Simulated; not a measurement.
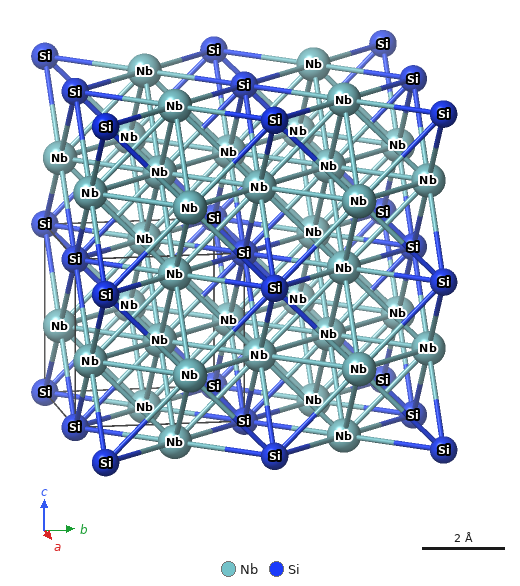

This is a symmetric starting cell of Nb₃Si. The picture is a ball-and-stick view of the cell of the calculation, repeated 2 × 2 × 2 with one cell outlined, seen slightly off an axis.

All numbers below come from DFT PBE, scalar-relativistic, plane waves, PAW. Settings: plane-wave cutoff 420 eV; k-point mesh 8 × 8 × 10; occupations gaussian; smearing width 0.1 eV; no spin polarisation.

Now this is done to it. The cell is strained by −1.1 % along c and +7.9 % across it (volume +15.1 %), the atoms keeping their fractional coordinates. No relaxation follows. The starting cell wasn't computed here and needn't be at equilibrium, so pressure and forces aren't due to the change alone.

### What does the calculation give for the changed structure?

Among the bonded contacts that change: Nb–Si 2.984 → 3.088 to 3.219 Å, Nb–Nb 2.984 → 3.088 to 3.219 Å. The space group (tolerance 0.01 Å) goes from Pm-3m (No. 221) to P4/mmm (No. 123). The pressure is −26.6 GPa (not all of it need come from the change, since the unchanged cell can be under pressure at this level too). The principal stresses (compression positive) are −28.0 GPa along c and −25.9 GPa across it. All forces vanish by symmetry.

The changed structure in the same view:

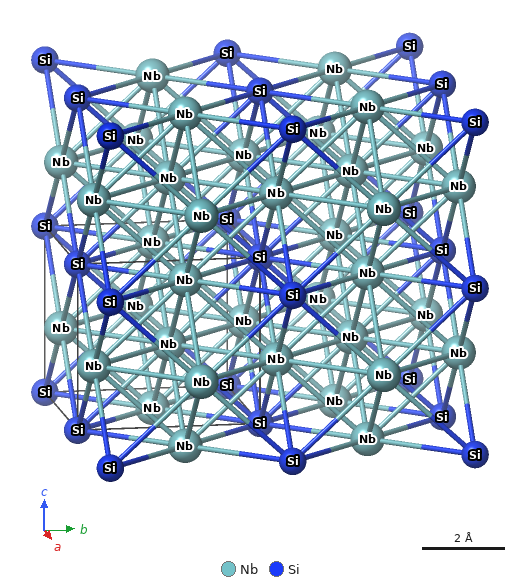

Timing: the PBE single point behind this (4 atoms in its input) took 17 s of wall time on one thread (processor not recorded). The command was `dft run input.yaml --threads 1 --pin off --max-ram 1331MiB --backend cpu --events-out ev --progress --plain --runs-dir out`. The program was a development build.
